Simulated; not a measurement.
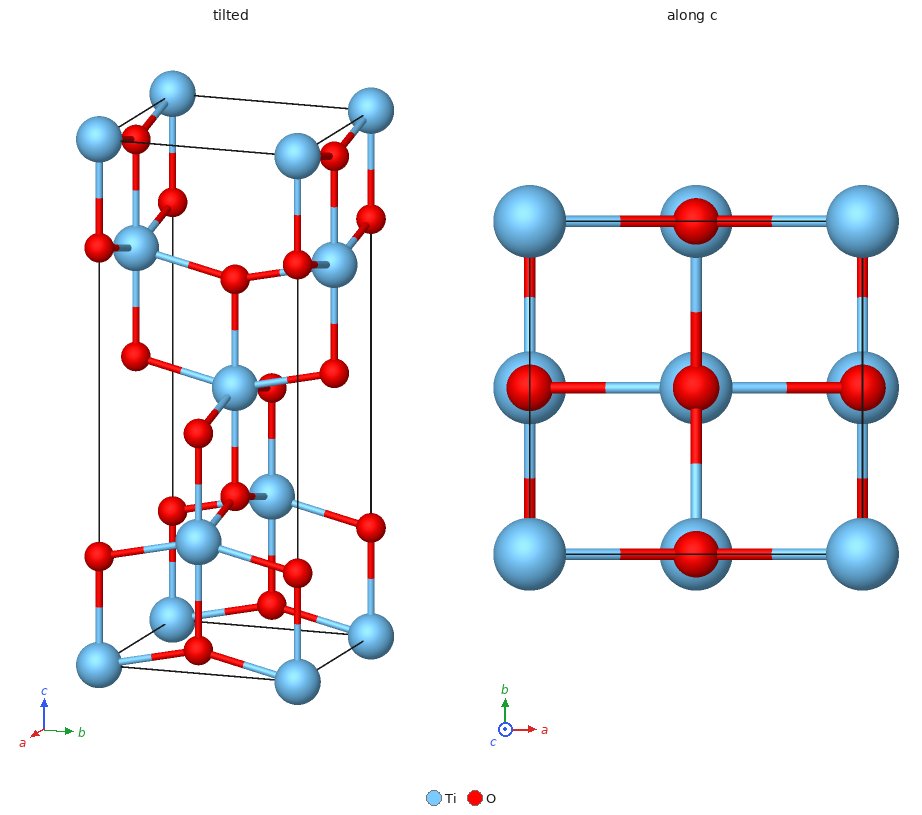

Ball-and-stick representation of a periodic structure, projected slightly off an axis and along the c axis. The parallelepiped is the conventional unit cell. Cell: a = 3.80 Å, b = 3.80 Å, c = 9.70 Å, α = 90.00°, β = 90.00°, γ = 90.00°.

Its origin is a structure listed in the Materials Project. Earlier steps of the study may have refined or changed the cell and positions. The program was used for an electronic-structure calculation on it.

**Give a description of the structure.**

Formula: TiO$_{2}$. Space group I4_1/amd (No. 141), lattice body-centred tetragonal. Its structure type: anatase. Content of the cell: 4 Ti, 8 O (Z = 4). Ti is linked to six O at about 1.9 to 2.0 Å. About every O there are three Ti at about 1.9 to 2.0 Å. Some metal-metal contacts may not be counted. The bonds build a three-dimensional framework.

Computational set-up: unnamed code, DFT PBE, scalar-relativistic, plane waves, PAW, a cutoff energy of 420 eV, k-points about 0.22 Å⁻¹ apart, Gaussian smearing of 0.02 eV, no spin polarisation.

**Is the electronic structure metallic or gapped?**

A semiconductor at this level, with a gap of 2.12 eV, indirect.

**Predict the Bader charges.**

Ti +2.28 e; O -1.14 e.

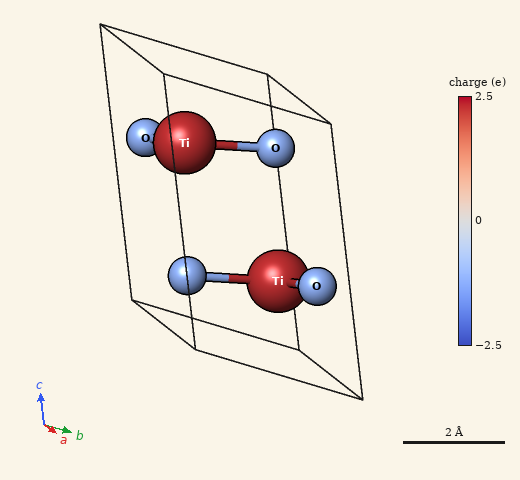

The atoms coloured by those charges. The run's cell of 6 atoms is drawn, so axes and origin can differ from the first picture.

**Is the structure relaxed at this level of theory?**

Yes. All forces vanish to within 0.01 eV/Å. The pressure is 0.0 GPa, close to zero.

Cost: a run of the PBE single point behind this (6 atoms in its input) took 2.6 min (wall time) on one thread of Intel Xeon Platinum 8175M (Skylake/Cascade Lake), with a peak memory of 0.79 GiB. Command: `dft run input.yaml --threads 1 --pin off --max-ram 2560MiB --backend cpu --events-out ev --progress --plain --runs-dir out`. The host was shared, so the time is rough. The program was a development build.
